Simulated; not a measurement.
**Single-point calculation of BePd**

- system: BePd (P4/mmm, 2 atoms in the cell)
- method: DFT PBEsol, scalar-relativistic, plane waves, PAW, no spin polarisation

The structure derives from an entry of the Crystallography Open Database. It belongs to a series of runs on one base structure; here: ratio of the length along z to the lengths across it x 1.5, volume and fractional coordinates fixed. Figures and captions count atoms from 1; the log counts them from 0 in places.

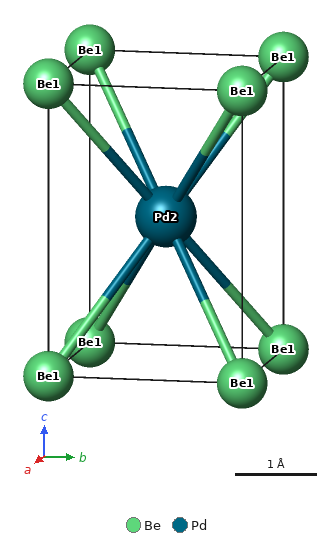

*The input geometry (ball-and-stick view of the cell of the calculation, seen slightly off an axis; atoms are numbered from 1 in the order of the input). An atom can appear more than once, as a periodic image.*

The input
```yaml
crystal:
  lattice:
    - [2.4573818473, 0.0, 0.0]
    - [0.0, 2.4573818473, 0.0]
    - [0.0, 0.0, 3.686072771]
  atoms:
    - { symbol: Be, position: [0.0, 0.0, 0.0] }
    - { symbol: Pd, position: [0.5, 0.5, 0.5] }
basis:
  ecutwfc: 420
kpoints:
  mp_grid: { grid: [18, 18, 18] }
hamiltonian:
  xc: pbesol
scf:
  occupations: { method: gaussian, width: 0.15 }
output:
  forces: true
  stress: true
  eigenvalues: true
  write_density: true
  write_potential: true
  elf: true
  volumetric_format: npy
```

Machine: 1 thread of Arm Neoverse V2, 24 GiB of memory available, shared host.

Run as:
```bash
dft run input.yaml --threads 1 --pin off --max-ram 2560MiB --backend cpu --events-out ev --progress --plain --runs-dir out
```

The program's output
```
Engine: dft, aarch64-unknown-linux-gnu
Pseudopotentials: kind: paw
Pseudopotential: Be, paw, valence charge 2, recommended cutoff 420 eV (normal), Be.paw
Pseudopotential: Pd, paw, valence charge 18, recommended cutoff 420 eV (normal), Pd.paw
Functional definition: PBEsol
  exchange = pbesol_x
  correlation = pbesol_c
Crystal: 2 atoms, lattice volume = 22.259 Å³
Basis set: ecut = 420 eV, 413 PW (Γ), exchange–correlation on 36×36×50 points (8 copies of the dense FFT grid, shifted against one another)
Bands: 14, of which v1, the nominal top of the filled ones, is band 10 counted from 1 (9 counted from 0)
Symmetry: 16 space group operations
Space group: P4/mmm (ITA 123), of the structure as read, at distance tolerance 2.8e-5 Å
k-points: 550 of 5832
Non-local potential: Be, projectors of the file, l = 0: 2, l = 1: 2, l = 2: 1
Non-local potential: Pd, projectors of the file, l = 0: 2, l = 1: 2, l = 2: 2, l = 3: 1
PAW form: soft (Blöchl's): semilocal exchange-correlation on the pseudo side does not see the compensation charge
PAW frozen core: Be, regenerated for the run's functional, and the local potential with it (the file was generated under x = pbe(κ = 0.804, μ = 0.2195149727645171), c = pbe(β = 0.06672455060314922))
PAW frozen core: Pd, regenerated for the run's functional, and the local potential with it (the file was generated under x = pbe(κ = 0.804, μ = 0.2195149727645171), c = pbe(β = 0.06672455060314922))
PAW one-centre angular grid: Be, 110 points (default); XC on 64 Gauss nodes
PAW one-centre angular grid: Pd, 590 points (default); XC on 64 Gauss nodes
Initial density: superposition of atomic densities (neutral atoms: chi_scale 0, normalization atom), corrected by the library's trained network
Initial wavefunctions: pseudopotential atomic-orbital guess
Functional: x = pbesol(κ = 0.804, μ = 0.12345679012345678), c = pbesol(β = 0.046)
SCF iter   1: F=—  HF=-6997.390201 eV  |F-HF|=—  |Δ(HF+E_count)|=         —  Δρ=6.03e-3  dr2=6.40e-3  ethr=1.77e-3  ⟨swp⟩=5.0  Hψ=43699  notcnv=0
preconditioner: auto → none  [metal: Δε(μ)=0.004 eV  Ē_g=10.697 eV  σ=0.150 eV  W_gap=0.01  n_scr=6 (ndim 8)  ℏωp=27.3 eV  f_vac=0.000  D(μ)=0.75/eV (n_scr^D=2)  sad-step TF]
SCF iter   2: F=—  HF=-6997.388655 eV  |F-HF|=—  |Δ(HF+E_count)|=   1.55e-3  Δρ=2.92e-3  dr2=1.67e-3  ethr=3.20e-5  ⟨swp⟩=1.0  Hψ=12169  notcnv=0
SCF iter   3: F=—  HF=-6997.388070 eV  |F-HF|=—  |Δ(HF+E_count)|=   5.85e-4  Δρ=3.49e-4  dr2=3.35e-5  ethr=8.35e-6  ⟨swp⟩=2.0  Hψ=10598  notcnv=0
SCF iter   4: F=—  HF=-6997.388048 eV  |F-HF|=—  |Δ(HF+E_count)|=   2.23e-5  Δρ=6.50e-5  dr2=7.17e-7  ethr=1.68e-7  ⟨swp⟩=2.5  Hψ=12146  notcnv=0
iter 5 did not close the SCF: its close was put off for the readings that it lacked (scf_convergence_deferred on its scf_iter line)
SCF iter   5: F=-6997.388048 eV  HF=-6997.388048 eV  |F-HF|=1.03e-8  |Δ(HF+E_count)|=   6.13e-8  Δρ=1.05e-5  dr2=9.38e-9  ethr=3.59e-9  ⟨swp⟩=2.3  Hψ=10878  notcnv=0
SCF iter   6: F=-6997.388048 eV  HF=-6997.388048 eV  |F-HF|=9.82e-11  |Δ(HF+E_count)|=   1.27e-8  Δρ=9.17e-7  dr2=5.59e-11  ethr=4.69e-11  ⟨swp⟩=4.4  Hψ=40047  notcnv=0
SCF 1 converged in 6 iterations: F = -6997.388048 eV  dr2 = 5.59e-11
  greatest PAW one-centre occupation: 0.999 electrons in one spin orbital (limit 2), on the Pd atom at site 1 (counted from 0), in its partial waves of l = 0
SCF converged after 6 iterations
Free energy (F): -6997.388048 eV
Harris-Foulkes:  -6997.388048 eV  (|F-HF|=9.82e-11)
Internal energy: -6997.379677 eV  (E = F + TS)
E sigma→0 (E₀):  -6997.383862 eV
Entropy (-TS):   -0.008371 eV (-4.186 meV/atom)
Fermi energy:    16.477089 eV
--- Per-component energies (eV) ---
  E_band       = -188.950578
  E_kinetic    = 536.408887
  E_local      = -2434.333262  (includes V_loc(G=0)·N_el)
  E_nonlocal   = 222.519147
  E_hartree    = 1025.834251
  E_xc         = -188.849998
  E_vxc        = -234.102031  (∫ρ·V_xc dr)
  E_paw        = -3741.992100  (= ΣΔE_a)
  E_vpaw       = -331.111860  (= ΣTr[D̂ρ^β])
  E_aug_tail   = 0.000227  (compensation charges beyond the density's cutoff)
  E_ewald      = -2417.278884
  E_core_change = 0.312055  (= ΣΔE_core)
  E_smearing   = -0.008371  (= −TS)
  E_closure    = -0.000000  (closes the sum)
  Σ components = -6997.388048   (vs F -6997.388048, Δ=0.00e0)
--- Forces (eV/Å), atoms counted from 1 ---
  atom   1  Be    -0.00000000    -0.00000000     0.00000000
  atom   2  Pd     0.00000000     0.00000000     0.00000000
  max |Σ_I F_I| component: 3.13e-30 eV/Å
--- Stress (GPa, compression-positive) ---
       32.785646       0.000000       0.000000
        0.000000      32.785646       0.000000
        0.000000       0.000000     -22.326470
  P = ⅓ Tr σ = 14.4149 GPa (144.149 kbar)
--- Band table (eV; the first three rows and the last of 550) ---
  k-point 0: bands = ["-68.3982", "-34.1685", "-33.7806", "-33.7806", "7.1442", "10.3421", "10.7422", "14.8629", "14.8629", "16.1010", "16.1491", "24.3391", "26.5866", "26.5866"]
  k-point 1: bands = ["-68.3982", "-34.1688", "-33.7806", "-33.7806", "7.1794", "10.3434", "10.7364", "14.8551", "14.8551", "15.9911", "16.1492", "24.4819", "26.6324", "26.6324"]
  k-point 2: bands = ["-68.3982", "-34.1695", "-33.7806", "-33.7806", "7.2842", "10.3472", "10.7182", "14.8328", "14.8328", "15.6861", "16.1497", "24.8871", "26.7675", "26.7675"]
  k-point 549: bands = ["-68.2405", "-34.3939", "-34.3939", "-34.0260", "9.6458", "11.1226", "11.1226", "14.9025", "17.6654", "21.2023", "21.2023", "22.5462", "22.8331", "23.6255"]
```

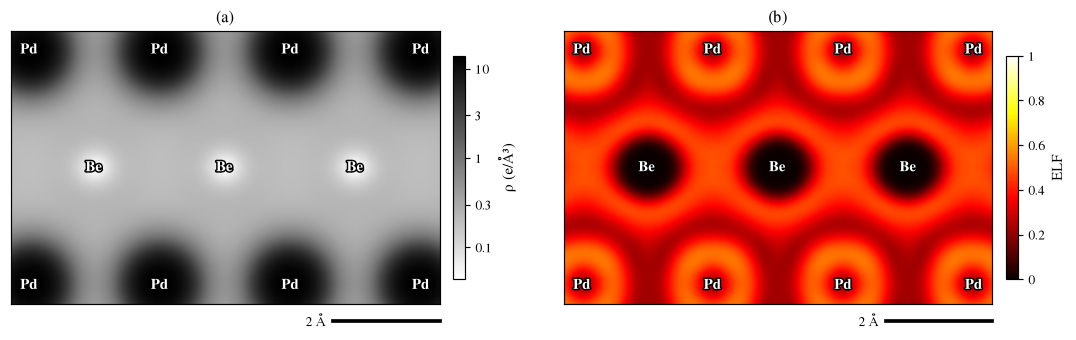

*(a) valence charge density (pseudo); (b) ELF on the (011) plane of the conventional cell.*

Atoms in the plane: Be and Pd. Pd–Pd (2.46 Å): the density is about 0.52 e/Å³ at the midpoint; the ELF is about 0.25 at the midpoint; no shared electron pair. Be–Pd (2.53 Å): ρ is about 0.33 e/Å³ halfway; the ELF is about 0.30 at the midpoint; no shared electron pair. Away from the nuclei the density in this plane falls to 0.19 e/Å³ at its lowest. The strong features right at Pd lie inside the PAW spheres (semicore, d or f shells) and say nothing about bonding. The plotted fields are those of the smooth pseudo-waves, so they aren't physical inside the PAW spheres.

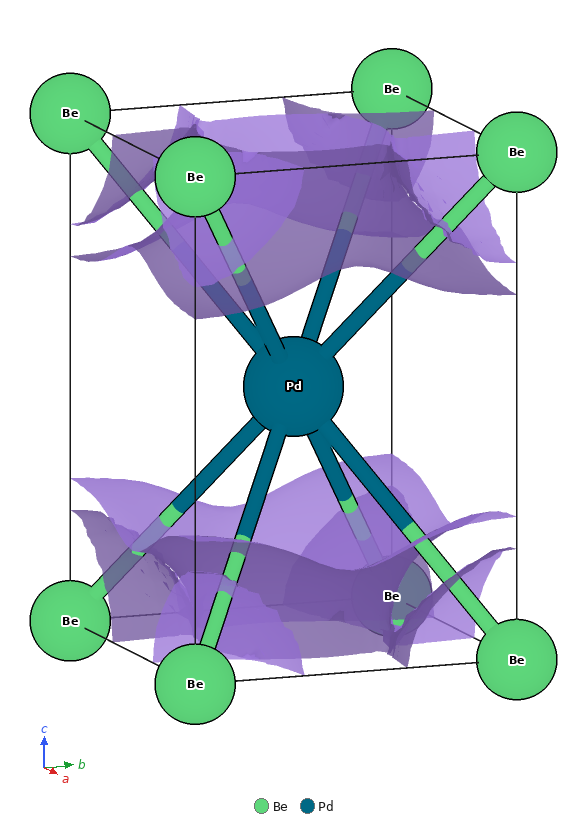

*Isosurface of the electron localisation function at 0.4 (purple), seen slightly off an axis. Core shells and regions of very low density are left out. Sticks mark near contacts. The outline is the cell set on symmetry axes.*

Along the contacts the grid gives the following. Pd–Pd (2.46 Å): the ELF is about 0.25 at the midpoint (no shared electron pair). Be–Pd (2.53 Å): the ELF is about 0.30 at the midpoint; no shared electron pair.

Summary

| quantity | value |
| --- | --- |
| outcome | converged |
| space group (tolerance 0.01 Å) | P4/mmm (123) |
| electrons treated | 20 |
| free energy | −6997.3880 eV |
| Fermi energy | 16.477 eV |
| gap on the k-point mesh | none (metallic) |
| pressure | 14.41 GPa |
| largest force (length of the vector) | under 0.001 eV/Å |
| wall time | 9.6 s |
| peak memory | 0.42 GiB |
